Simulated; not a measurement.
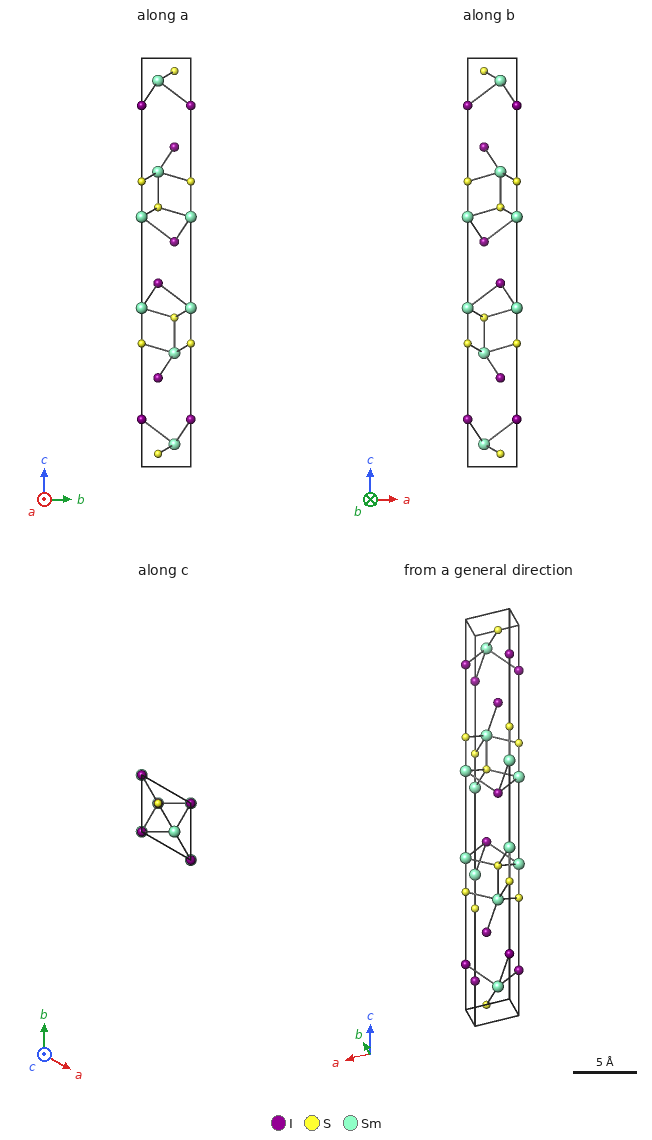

Structure drawing (ball-and-stick), viewed along the a axis, along the b axis, along the c axis and from a general direction. The box is the conventional unit cell; atoms on or close to its faces, edges and corners are drawn wherever they repeat.

The lattice constants are a = 4.54 Å, b = 4.54 Å, c = 32.69 Å, α = 90.00°, β = 90.00°, γ = 120.00°.

A stick is drawn for I–Sm up to 4.14 Å, S–Sm up to 3.44 Å (cut-off distances).

> Which compound is drawn?

SmSI. The cell holds 6 Sm, 6 S, 6 I, counting shared atoms by their share.

> Identify the Bravais lattice.

Rhombohedral (trigonal R) lattice; the crystal system is trigonal.

> What are the neighbours of S?

Four Sm in a tetrahedral arrangement at about 2.7 to 2.8 Å.

> What lies around I?

Each I has three Sm in a trigonal pyramidal arrangement at about 3.3 Å.

Provenance: a structure as deposited in the Crystallography Open Database. Earlier steps of the study may have refined or changed the cell and positions. It went into a calculation with the program.

The run behind this (6 atoms in its input) took 32 s on 2 threads of AMD EPYC 7R13 (Zen 3), with a peak memory of 0.69 GiB. Launch command: `dft run input.yaml --threads 2 --pin off --max-ram 5120MiB --backend cpu --events-out ev --progress --plain --runs-dir out`. The host was shared, and the program was a development build.
